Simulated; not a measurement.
**InPt3: band-structure calculation (part 2 of 2)**

Continued. System: InPt3 (Pm-3m, 4 atoms in the cell). Method: DFT, r2SCAN, all-electron LAPW, scalar-relativistic, no spin polarisation; 10×10×10 k-mesh, Fermi–Dirac smearing of 0.08 eV. The structure derives from a Materials Project entry.

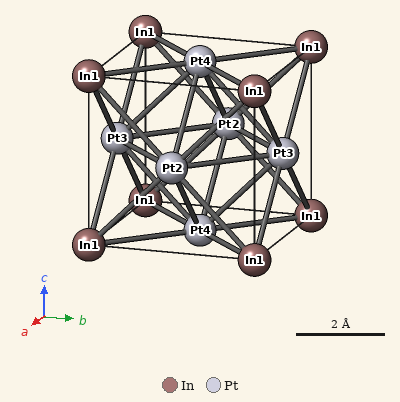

Figure 1. The structure as given in the input (ball-and-stick view of the cell of the calculation, seen slightly off an axis; atoms are numbered from 1 in the order of the input).

Output, continued
```
  k-point 55: bands = ["-282.1376", "-282.1376", "-282.1376", "-282.1376", "-282.1376", "-282.1376", "-282.1199", "-282.1199", "-282.1199", "-282.1132", "-282.1132", "-282.1132", "-282.0833", "-282.0833", "-282.0833", "-93.0740", "-74.8291", "-74.8291", "-74.8291", "-50.5982", "-50.5982", "-50.5982", "-42.0516", "-42.0516", "-42.0485", "-42.0463", "-42.0463", "-42.0463", "-42.0208", "-42.0208", "-42.0208", "-42.0188", "-42.0188", "-42.0188", "-42.0149", "-42.0149", "-42.0149", "-42.0139", "-42.0139", "-42.0139", "-42.0019", "-42.0004", "-42.0004", "-28.6943", "-28.5775", "-28.5775", "-28.5775", "-28.3594", "-28.3594", "-28.3495", "-28.3495", "-28.3495", "10.3136", "10.3136", "10.3136", "10.4993", "10.4993", "17.3846", "19.4223", "19.4223", "19.4223", "21.6693", "21.6693", "21.6693", "23.0962", "23.0962", "23.0962", "23.4475", "23.4475", "23.4475", "23.6808", "23.6808", "25.1981", "25.3563", "25.3563", "25.3563", "28.6883", "29.6994", "29.6994", "29.6994", "39.6562", "39.6562", "39.6562", "40.1096", "41.9993", "41.9993", "41.9993", "43.9675", "43.9675"]
--- Löwdin populations: 4 sites ---
  site symbol       q [e]
     0     In     49.3330
     1     Pt     77.7680
     2     Pt     77.7680
     3     Pt     77.7680
  spilling = 0.001283 (of n_electrons = 283.000000)
```

File dos.tsv
```
# E-E_F[eV]	g_bin_mean(E)[states/eV]	N(E)
# format = dft-dos/2
# fermi_ev = 25.307514
# fermi_mp_grid = 10 10 10
# fermi_mp_shift = 0 0 0
# tetrahedron_fermi_ev = 25.267428
# g_bin_mean(E): the states in a bin one row spacing wide, centred on E, divided by that spacing. States that the method places at a single energy (under output.dos.method: tetrahedron, those of a tetrahedron whose four corners have one energy) are counted whole in the row whose bin holds that energy (on the edge of two bins, in the lower row). The sum of g_bin_mean over a run of rows, times the row spacing, is the number of states from half a spacing under the first of them to half a spacing over the last (a plain sum, not the trapezoid rule).
-14.000000	0.000000e0	1.140000e2
-13.800000	0.000000e0	1.140000e2
-13.600000	0.000000e0	1.140000e2
-13.400000	0.000000e0	1.140000e2
-13.200000	0.000000e0	1.140000e2
-13.000000	0.000000e0	1.140000e2
-12.800000	0.000000e0	1.140000e2
-12.600000	0.000000e0	1.140000e2
-12.400000	0.000000e0	1.140000e2
-12.200000	0.000000e0	1.140000e2
-12.000000	0.000000e0	1.140000e2
-11.800000	0.000000e0	1.140000e2
-11.600000	0.000000e0	1.140000e2
-11.400000	0.000000e0	1.140000e2
-11.200000	0.000000e0	1.140000e2
-11.000000	0.000000e0	1.140000e2
-10.800000	0.000000e0	1.140000e2
-10.600000	3.487266e-2	1.140005e2
-10.400000	1.335905e-1	1.140195e2
-10.200000	1.942463e-1	1.140512e2
-10.000000	2.375590e-1	1.140956e2
-9.800000	2.771093e-1	1.141467e2
-9.600000	3.230676e-1	1.142065e2
-9.400000	3.614009e-1	1.142754e2
-9.200000	3.968136e-1	1.143512e2
-9.000000	4.401997e-1	1.144345e2
-8.800000	4.921044e-1	1.145276e2
-8.600000	5.528460e-1	1.146318e2
-8.400000	6.345960e-1	1.147499e2
-8.200000	7.422762e-1	1.148869e2
-8.000000	8.687999e-1	1.150482e2
-7.800000	1.219199e0	1.152456e2
-7.600000	1.805485e0	1.155773e2
-7.400000	9.616414e-1	1.158565e2
-7.200000	5.734313e-1	1.159963e2
-7.000000	4.884144e-1	1.161000e2
-6.800000	5.940128e-1	1.162003e2
-6.600000	1.250029e0	1.163570e2
-6.400000	2.987940e0	1.168039e2
-6.200000	3.502829e0	1.174863e2
-6.000000	1.455989e0	1.179682e2
-5.800000	2.068599e0	1.183254e2
-5.600000	2.464722e0	1.187342e2
-5.400000	4.297136e0	1.194975e2
-5.200000	4.027760e0	1.202106e2
-5.000000	6.221174e0	1.212868e2
-4.800000	8.083713e0	1.227475e2
-4.600000	5.780979e0	1.240825e2
-4.400000	4.769305e0	1.252567e2
-4.200000	4.839625e0	1.260649e2
-4.000000	5.165677e0	1.271164e2
-3.800000	5.317597e0	1.281873e2
-3.600000	6.690156e0	1.292828e2
-3.400000	6.547134e0	1.307315e2
-3.200000	4.805692e0	1.319118e2
-3.000000	3.147289e0	1.326405e2
-2.800000	3.668956e0	1.333161e2
-2.600000	3.159324e0	1.339944e2
-2.400000	5.016523e0	1.347776e2
-2.200000	5.311083e0	1.358348e2
-2.000000	9.062855e0	1.370690e2
-1.800000	8.708856e0	1.391124e2
-1.600000	6.132700e0	1.406381e2
-1.400000	7.013055e0	1.419331e2
-1.200000	4.330522e0	1.430907e2
-1.000000	3.321269e0	1.437426e2
-0.800000	3.362379e0	1.444602e2
-0.600000	3.583835e0	1.450812e2
-0.400000	2.950684e0	1.457807e2
-0.200000	3.563837e0	1.464056e2
0.000000	3.080126e0	1.471351e2
0.200000	2.007130e0	1.476140e2
0.400000	1.082626e0	1.479400e2
0.600000	2.308657e-1	1.480491e2
0.800000	2.430961e-1	1.480907e2
1.000000	3.368713e-1	1.481481e2
1.200000	4.808597e-1	1.482277e2
1.400000	8.371785e-1	1.483524e2
1.600000	2.010128e0	1.486164e2
1.800000	2.269936e0	1.490981e2
2.000000	1.857517e0	1.495022e2
2.200000	1.397046e0	1.498230e2
2.400000	1.277179e0	1.500834e2
2.600000	1.242055e0	1.503349e2
2.800000	1.246841e0	1.505831e2
3.000000	1.132923e0	1.508257e2
3.200000	1.017855e0	1.510390e2
3.400000	9.305647e-1	1.512328e2
3.600000	9.956790e-1	1.514162e2
3.800000	1.337561e0	1.516443e2
4.000000	1.342031e0	1.519397e2
4.200000	9.376084e-1	1.521583e2
4.400000	9.303285e-1	1.523308e2
4.600000	1.211792e0	1.525483e2
4.800000	1.442076e0	1.528154e2
5.000000	1.580210e0	1.531227e2
5.200000	1.613670e0	1.534445e2
5.400000	1.442209e0	1.537513e2
5.600000	1.284925e0	1.540221e2
5.800000	1.261549e0	1.542727e2
6.000000	1.336414e0	1.545309e2
6.200000	1.281998e0	1.547990e2
6.400000	1.232674e0	1.550486e2
6.600000	1.172753e0	1.552885e2
6.800000	1.217111e0	1.555246e2
7.000000	1.329168e0	1.557767e2
7.200000	1.430224e0	1.560537e2
7.400000	1.347621e0	1.563478e2
7.600000	1.078403e0	1.565846e2
7.800000	9.374755e-1	1.567811e2
8.000000	1.043243e0	1.569713e2
```

File populations.tsv
```
# site	symbol	l	j	q
# orbitals = lowdin
# n_electrons = 283.000000
# spilling = 0.001283
# projection_atom_In: 1s2 2s2 2p6 3s2 3p6 3d10 4s2 4p6 4d10 5s2 5p1
# projection_atom_Pt: 1s2 2s2 2p6 3s2 3p6 3d10 4s2 4p6 4d10 4f14 5s2 5p6 5d9 6s1
0	In	0_1S	-	1.999999
0	In	0_2S	-	1.999963
0	In	0_3S	-	1.999483
0	In	0_4S	-	1.992229
0	In	0_5S	-	1.176388
0	In	1_2P	-	5.999998
0	In	1_3P	-	5.999936
0	In	1_4P	-	5.993921
0	In	1_5P	-	2.182473
0	In	2_3D	-	9.999980
0	In	2_4D	-	9.988608
1	Pt	0_1S	-	1.999999
1	Pt	0_2S	-	1.999980
1	Pt	0_3S	-	1.999747
1	Pt	0_4S	-	1.997659
1	Pt	0_5S	-	1.970788
1	Pt	0_6S	-	0.791746
1	Pt	1_2P	-	5.999999
1	Pt	1_3P	-	5.999990
1	Pt	1_4P	-	5.999923
1	Pt	1_5P	-	5.993893
1	Pt	2_3D	-	9.999996
1	Pt	2_4D	-	9.999961
1	Pt	2_5D	-	9.014341
1	Pt	3_4F	-	13.999943
2	Pt	0_1S	-	1.999999
2	Pt	0_2S	-	1.999980
2	Pt	0_3S	-	1.999747
2	Pt	0_4S	-	1.997659
2	Pt	0_5S	-	1.970788
2	Pt	0_6S	-	0.791746
2	Pt	1_2P	-	5.999999
2	Pt	1_3P	-	5.999990
2	Pt	1_4P	-	5.999923
2	Pt	1_5P	-	5.993893
2	Pt	2_3D	-	9.999996
2	Pt	2_4D	-	9.999961
2	Pt	2_5D	-	9.014341
2	Pt	3_4F	-	13.999943
3	Pt	0_1S	-	1.999999
3	Pt	0_2S	-	1.999980
3	Pt	0_3S	-	1.999747
3	Pt	0_4S	-	1.997659
3	Pt	0_5S	-	1.970788
3	Pt	0_6S	-	0.791746
3	Pt	1_2P	-	5.999999
3	Pt	1_3P	-	5.999990
3	Pt	1_4P	-	5.999923
3	Pt	1_5P	-	5.993893
3	Pt	2_3D	-	9.999996
3	Pt	2_4D	-	9.999961
3	Pt	2_5D	-	9.014341
3	Pt	3_4F	-	13.999943
```

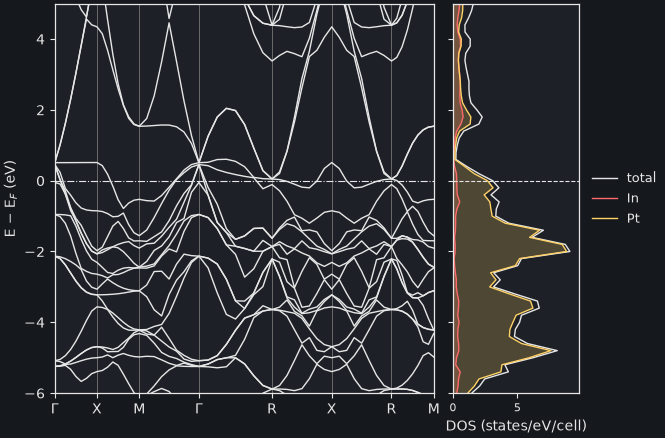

Figure 2. Band structure along Γ–X–M–Γ–R–X–R–M and density of states (projected on atomic shells), with energies from the Fermi level. Bands cross the Fermi level: a metal at this level of theory.

This output came from the following input.

The input
```yaml
crystal:
  lattice:
    - [4.0186120833, 0.0, 0.0]
    - [0.0, 4.0186120833, 0.0]
    - [0.0, 0.0, 4.0186120833]
  atoms:
    - { symbol: In, position: [0.0, 0.0, 0.0] }
    - { symbol: Pt, position: [0.0, 0.5, 0.5] }
    - { symbol: Pt, position: [0.5, 0.0, 0.5] }
    - { symbol: Pt, position: [0.5, 0.5, 0.0] }
kpoints:
  mp_grid: { grid: [10, 10, 10] }
  band_path:
    path:
      - [0.0, 0.0, 0.0]
      - [0.0, 0.5, 0.0]
      - [0.5, 0.5, 0.0]
      - [0.0, 0.0, 0.0]
      - [0.5, 0.5, 0.5]
      - [0.0, 0.5, 0.0]
      - [0.5, 0.5, 0.5]
      - [0.5, 0.5, 0.0]
    npoints: 8
scf:
  occupations: { method: fermi_dirac, width: 0.08 }
hamiltonian:
  xc: r2scan
  pseudopotentials: { kind: all_electron, lapw: { basis_error: 0.001 } }
output:
  forces: true
  stress: true
  eigenvalues: true
  populations: true
  dos: { projected: true, de: 0.2, e_range: [-14, 8] }
```

Launch command:
```bash
dft run input.yaml --threads 1 --pin off --max-ram 4096MiB --backend cpu --events-out ev --progress --plain --runs-dir out
```

Key numbers

- outcome: converged
- space group (tolerance 0.01 Å): Pm-3m (221)
- electrons in bands: 147
- free energy: −1663115.5372 eV
- Fermi energy: 25.308 eV
- pressure: −0.57 GPa
- electronic character: metal
- largest force (length of the vector): under 0.001 eV/Å
- hardware: 1 thread of an x86-64 CPU, shared host
- wall time: 93 s
- peak memory: 1.1 GiB

Remarks

Spin–orbit coupling is left out, which matters for Pt.
